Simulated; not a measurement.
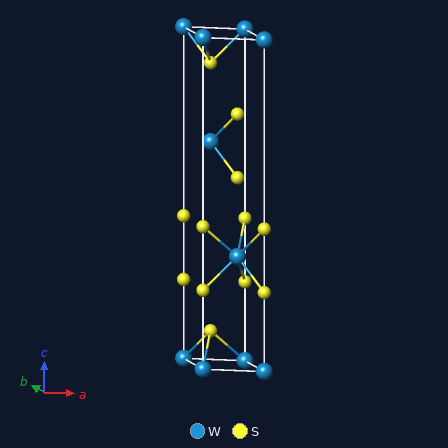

System: WS₂, space group R3m (No. 160). The picture shows the conventional cell.

Input of the run:
```
crystal:
  lattice:
    - [1.5228090589, 0.87919422, 5.4637976271]
    - [-1.5228090589, 0.87919422, 5.4637976271]
    - [0.0, -1.7583884401, 5.4637976271]
  atoms:
    - { symbol: W, position: [-0.0005313493, -0.0005313493, -0.0005313493] }
    - { symbol: S, position: [0.761858854, 0.761858854, 0.761858854] }
    - { symbol: S, position: [0.5699724954, 0.5699724954, 0.5699724954] }
basis:
  ecutwfc: 420
kpoints:
  mp_grid: { grid: [12, 12, 12] }
hamiltonian:
  xc: pbesol
scf:
  occupations: { method: gaussian, width: 0.01 }
output:
  eigenvalues: true
phonons:
  method: dfpt
  eigenvectors: true
```

Launched with:
```bash
dft run input.yaml --threads 1 --pin off --max-ram 3072MiB --backend cpu --events-out ev --progress --plain --runs-dir out
```

How it was computed, with an electronic-structure code: harmonic phonon frequencies at the zone centre with atoms at rest in the given cell, without the long-range term of polar modes, the three translations left out, imaginary frequencies are negative; plane waves with PAW datasets, Γ-centred k mesh. Level: PBEsol, no spin polarisation.

- wave cutoff: 420 eV
- k mesh: 12×12×12
- occupations: Gaussian
- smearing width: 0.01 eV
- pressure: 18 GPa
- phonon method: linear response

Predict the zone-centre optical phonon frequencies (the three acoustic modes are left out).

No frequency is imaginary, so the structure is stable to these displacements (zone-boundary modes weren't tested here). The highest mode lies at 468.8 cm⁻¹ (without the field of polar modes). The optical modes lie at 328.2 (×2), 373.8 (×2), 453.5, 468.8 cm⁻¹.

| frequency (cm⁻¹) |
| --- |
| 328.2 |
| 328.2 |
| 373.8 |
| 373.8 |
| 453.5 |
| 468.8 |

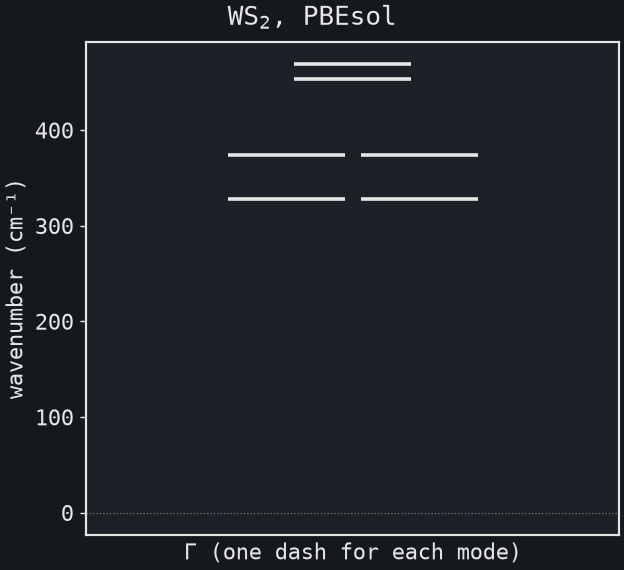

Caveats: a crossing between the sampled k points may be missed; gap may have closed between mesh points.

The PBEsol phonon run behind this took 3.2 min on one thread of Intel Xeon 6975P-C (Granite Rapids), with a peak memory of 1.4 GiB. The host was shared, and the program was a development build.
